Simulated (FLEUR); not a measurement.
# SbAs (R3m) in FLEUR: notebook, part 2 of 2

FLEUR MaX-R8.1 (later development tree). Earlier steps stand in the parts before.

## Step 3: Single point, PBEsol (atoms moved at random, drawn with an rms of 0.05 Å)

inp.xml reads:

```xml
<?xml version="1.0" encoding="UTF-8" standalone="no"?>
<fleurInput fleurInputVersion="0.39">
   <comment>
      SbAs                                                                                                
   </comment>
   <calculationSetup>
      <cutoffs Kmax="4.36" Gmax="13.5" GmaxXC="13.5" numbands="0"/>
      <scfLoop itmax="60" minDistance="0.00001" maxIterBroyd="15" imix="Anderson" alpha="0.05" precondParam="0.0" spinf="2.0" sdNocoIR="T"/>
      <coreElectrons ctail="T" frcor="F" kcrel="0" coretail_lmax="0"/>
      <xcFunctional name="PBEs" relativisticCorrections="F"/>
      <magnetism jspins="1"/>
      <soc l_soc="F" theta="0.0" phi="0.0" spav="F"/>
      <expertModes spex="0" secvar="F"/>
      <geometryOptimization l_f="T" forcealpha="1.0" forcemix="BFGS" epsdisp="0.0005" epsforce="0.0002"/>
      <ldaU l_linMix="F" mixParam="0.05" spinf="1.0"/>
   </calculationSetup>
   <cell>
      <bzIntegration valenceElectrons="42.0" mode="hist" fermiSmearingEnergy="0.00183747">
         <kPointListSelection listName="default-1"/>
         <!-- k-points included here -->
         <xi:include xmlns:xi="http://www.w3.org/2001/XInclude" href="kpts.xml"> </xi:include>
      </bzIntegration>
      <!-- symmetry operations included here -->
      <xi:include xmlns:xi="http://www.w3.org/2001/XInclude" href="sym.xml"> </xi:include>
      <bulkLattice scale="1.0">
         <bravaisMatrix>
            <row-1>    3.8412729799977785     2.2177599890996036     7.0233453432494493</row-1>
            <row-2>   -3.8412729799977785     2.2177599890996036     7.0233453432494493</row-2>
            <row-3>    0.0000000000000000    -4.4355199780102339     7.0233453432494493</row-3>
         </bravaisMatrix>
      </bulkLattice>
   </cell>
   <atomSpecies>
      <species name="Antimony (Sb)" element="Sb" atomicNumber="51">
         <mtSphere radius="2.38" gridPoints="793" logIncrement="0.016"/>
         <atomicCutoffs lmax="10" lnonsphr="10"/>
         <electronConfig flipSpins="F">
            <coreConfig>(1s1/2) (2s1/2) (2p1/2) (2p3/2) (3s1/2) (3p1/2) (3p3/2) (4s1/2) (3d3/2) (3d5/2)</coreConfig>
            <valenceConfig>(4p1/2) (4p3/2) (5s1/2) (4d3/2) (4d5/2) (5p1/2) (5p3/2)</valenceConfig>
            <stateOccupation state="(5p1/2)" spinUp="0.500000" spinDown="0.500000"/>
            <stateOccupation state="(5p3/2)" spinUp="1.000000" spinDown="1.000000"/>
         </electronConfig>
         <energyParameters s="5" p="5" d="5" f="4"/>
         <lo type="SCLO" l="1" n="4" eDeriv="0"/>
         <lo type="SCLO" l="1" n="4" eDeriv="1"/>
         <lo type="SCLO" l="2" n="4" eDeriv="0"/>
         <lo type="SCLO" l="2" n="4" eDeriv="1"/>
         <lo type="SCLO" l="0" n="5" eDeriv="2"/>
         <lo type="SCLO" l="3" n="4" eDeriv="2"/>
      </species>
      <species name="Arsenic (As)" element="As" atomicNumber="33">
         <mtSphere radius="2.25" gridPoints="747" logIncrement="0.017"/>
         <atomicCutoffs lmax="9" lnonsphr="9"/>
         <electronConfig flipSpins="F">
            <coreConfig>(1s1/2) (2s1/2) (2p1/2) (2p3/2) (3s1/2)</coreConfig>
            <valenceConfig>(3p1/2) (3p3/2) (4s1/2) (3d3/2) (3d5/2) (4p1/2) (4p3/2)</valenceConfig>
            <stateOccupation state="(4p1/2)" spinUp="0.500000" spinDown="0.500000"/>
            <stateOccupation state="(4p3/2)" spinUp="1.000000" spinDown="1.000000"/>
         </electronConfig>
         <energyParameters s="4" p="4" d="3" f="4"/>
         <lo type="SCLO" l="1" n="3" eDeriv="0"/>
         <lo type="SCLO" l="1" n="3" eDeriv="1"/>
         <lo type="HELO" l="2" n="4" eDeriv="0"/>
         <lo type="HELO" l="2" n="4" eDeriv="1"/>
         <lo type="SCLO" l="0" n="4" eDeriv="2"/>
         <lo type="SCLO" l="3" n="4" eDeriv="2"/>
      </species>
   </atomSpecies>
   <atomGroups>
      <atomGroup species="Antimony (Sb)">
         <relPos label="                   1">-.2267940000 -.2519450000 -.2146080000</relPos>
         <force calculate="T" relaxXYZ="TTT"/>
      </atomGroup>
      <atomGroup species="Arsenic (As)">
         <relPos label="                   2">.2250540000 .2338250000 .2283290000</relPos>
         <force calculate="T" relaxXYZ="TTT"/>
      </atomGroup>
   </atomGroups>
   <output dos="F" band="F" slice="F">
      <checks vchk="F" cdinf="F"/>
      <bandDOS minEnergy="-.5*Htr" maxEnergy="0.5*Htr" sigma="0.015" storeEVData="T"/>
      <vacuumDOS vacdos="F" integ="F" star="F" nstars="0" locx1="0.0" locy1="0.0" locx2="0.0" locy2="0.0" nstm="0" tworkf="0.0"/>
      <unfoldingBand unfoldBand="F" supercellX="1" supercellY="1" supercellZ="1"/>
      <plotting iplot="0" polar="F">
         <plot TwoD="T" vec1="  1.0  0.0  0.0" vec2="  0.0  1.0  0.0" vec3="  0.0  0.0  1.0" zero="  0.0  0.0  0.0" file="plot"/>
      </plotting>
      <chargeDensitySlicing numkpt="0" minEigenval="0.0" maxEigenval="0.0" nnne="0" pallst="F"/>
      <specialOutput eonly="F"/>
      <moessbauerParams electricFieldGradient="T" isomerShift="T" coreHyperfine="T" valenceHyperfine="T"/>
      <magneticCircularDichroism mcd="F" energyLo="-10.0" energyUp="0.0"/>
   </output>
  <!-- We include the file relax.xml here to enable relaxations (see documentation) -->
  <xi:include xmlns:xi="http://www.w3.org/2001/XInclude" href="relax.xml"> <xi:fallback/> </xi:include>
</fleurInput>
```

crystal.txt reads:

```
SbAs
&input cartesian=F /
2.0327141219  1.1735880455  3.7165943000
-2.0327141219  1.1735880455  3.7165943000
0.0000000000  -2.3471760909  3.7165943000
1.8897261246
1.0 1.0 1.0

2
51 0.7732060000  0.7480550000  0.7853920000
33 0.2250540000  0.2338250000  0.2283290000

&kpt div1=8 div2=8 div3=8 gamma=T /
```

Potentials or basis: all-electron, FLAPW.

The run is started by

```bash
> inpgen -f crystal.txt -profile fastHighL
> # inp.xml edited to the form shown
> fleur_MPI
```

Wall time 33 min (1 thread of Intel Xeon Platinum 8259CL at 2.50GHz (Skylake/Cascade Lake), shared host); peak memory 0.28 GiB.

It converged, with:

```
Free energy                                           : -237834.9248 eV
Largest force                                         : 0.335 eV/Å
Band gap on the k mesh                                : none (metal or under the smearing width)
Valence electrons inside the program's atomic spheres : Sb 18.34; As 18.98 (radii Sb 2.38, As 2.25 bohr)
```

Forces in eV/Å, atoms in the order of the input:
```
Sb  -0.262  0.207 -0.027
As   0.262 -0.207  0.026
```

Levels at points of the mesh, in eV from the Fermi level:
```tsv
k point	band 19	band 20	band 21	band 22	band 23	band 24
(0.00, 0.00, 0.00)	-2.40	-1.96	-1.67	1.86	2.52	3.06
(0.00, 0.00, 0.50)	-2.38	-2.31	-0.64	-0.30	0.24	1.02
(0.00, 0.50, 0.00)	-2.50	-2.20	-0.66	-0.16	0.49	0.88
(0.00, 0.50, 0.50)	-5.63	-3.90	-3.68	1.44	4.97	5.81
(0.50, 0.00, 0.00)	-2.36	-2.33	-0.62	-0.27	0.25	1.03
(0.50, 0.00, 0.50)	-5.36	-4.01	-3.64	1.72	4.87	5.59
(0.50, 0.50, 0.00)	-5.70	-3.86	-3.71	1.40	4.96	5.86
(0.50, 0.50, 0.50)	-1.74	-1.23	-0.67	0.34	0.87	1.39
```

Core levels (eV from the Fermi level):
```
atom                                                                                                                                           levels
1 Sb  1s1/2 -30266.1, 2s1/2 -4601.2, 2p1/2 -4305.0, 2p3/2 -4053.3, 3s1/2 -898.7, 3p1/2 -777.6, 3p3/2 -731.2, 4s1/2 -144.5, 3d3/2 -517.1, 3d5/2 -507.5
2 As                                                                        1s1/2 -11702.1, 2s1/2 -1480.4, 2p1/2 -1322.6, 2p3/2 -1286.0, 3s1/2 -185.2
```

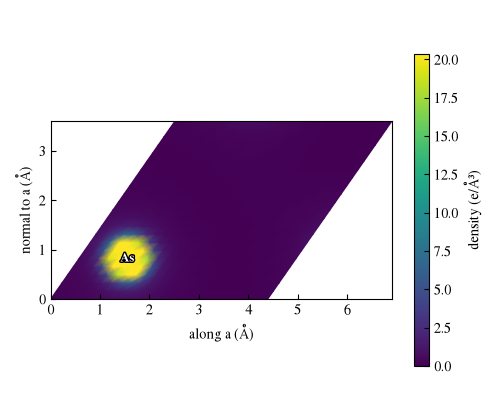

Electron density as the program wrote it (all-electron density) in the ac plane at y = 0.234 (fractional), which holds As.

Spin-orbit coupling is left out, which matters for the levels of Sb.
